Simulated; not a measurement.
System: TiSi (slab).

```xyz
40
Lattice="4.2237 0.0000 0.0000 0.0000 7.6277 0.0000 0.0000 0.0000 31.3335" Properties=species:S:1:pos:R:3 pbc="T T T"
Ti    1.8975    3.8139    7.5000
Ti    1.8975    0.0000    7.5000
Si    4.0094    1.9069    7.5000
Si    4.0094    5.7208    7.5000
Ti    4.0094    3.8139    9.3148
Ti    4.0094    0.0000    9.3148
Si    1.8975    5.7208    9.3148
Si    1.8975    1.9069    9.3148
Ti    1.8975    3.8139   11.1297
Ti    1.8975    0.0000   11.1297
Si    4.0094    1.9069   11.1297
Si    4.0094    5.7208   11.1297
Ti    4.0094    3.8139   12.9445
Ti    4.0094    0.0000   12.9445
Si    1.8975    5.7208   12.9445
Si    1.8975    1.9069   12.9445
Ti    1.8975    3.8139   14.7593
Ti    1.8975    0.0000   14.7593
Si    4.0094    1.9069   14.7593
Si    4.0094    5.7208   14.7593
Ti    4.0094    3.8139   16.5742
Ti    4.0094    0.0000   16.5742
Si    1.8975    5.7208   16.5742
Si    1.8975    1.9069   16.5742
Ti    1.8975    3.8139   18.3890
Ti    1.8975    0.0000   18.3890
Si    4.0094    1.9069   18.3890
Si    4.0094    5.7208   18.3890
Ti    4.0094    3.8139   20.2038
Ti    4.0094    0.0000   20.2038
Si    1.8975    5.7208   20.2038
Si    1.8975    1.9069   20.2038
Ti    1.8975    3.8139   22.0187
Ti    1.8975    0.0000   22.0187
Si    4.0094    1.9069   22.0187
Si    4.0094    5.7208   22.0187
Ti    4.0094    3.8139   23.8335
Ti    4.0094    0.0000   23.8335
Si    1.8975    5.7208   23.8335
Si    1.8975    1.9069   23.8335
```

Changed on purpose from its base cell (repeats removed: -1); not relaxed (largest force 0.6 eV/Å); computed without spin polarisation.

Computed with an electronic-structure code, DFT PBE, scalar-relativistic, plane waves, PAW.

What will maps of the valence pseudo-density and electron localisation function show?

Ti–Si (2.63 Å): the density is about 0.29 e/Å³ at the midpoint; the ELF peaks at about 0.75 in the valence shell of Si, 0.9 Å from its nucleus, and is about 0.40 at the midpoint.

Does the calculation give a band gap?

It has no gap at the Fermi level at this level of theory.

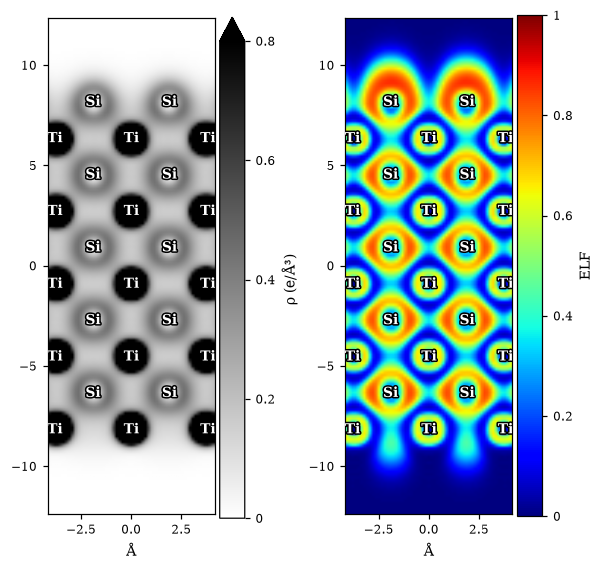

Computed valence pseudo-density and electron localisation function on the (100) plane of the calculation cell, a cut from vacuum to vacuum, in this order. 

In a PAW calculation such maps are meaningful between the atoms, not at the nuclei.

Time and hardware: the PBE single point behind this (40 atoms in its input) took 43 s of wall time on 4 threads of AMD EPYC 9R45 (Zen 5), with a peak memory of 4.9 GiB. Command: `dft run input.yaml --threads 4 --pin off --max-ram 10240MiB --backend cpu --events-out ev --progress --plain --runs-dir out`. The host was shared, so the time is rough. The program was a development build.
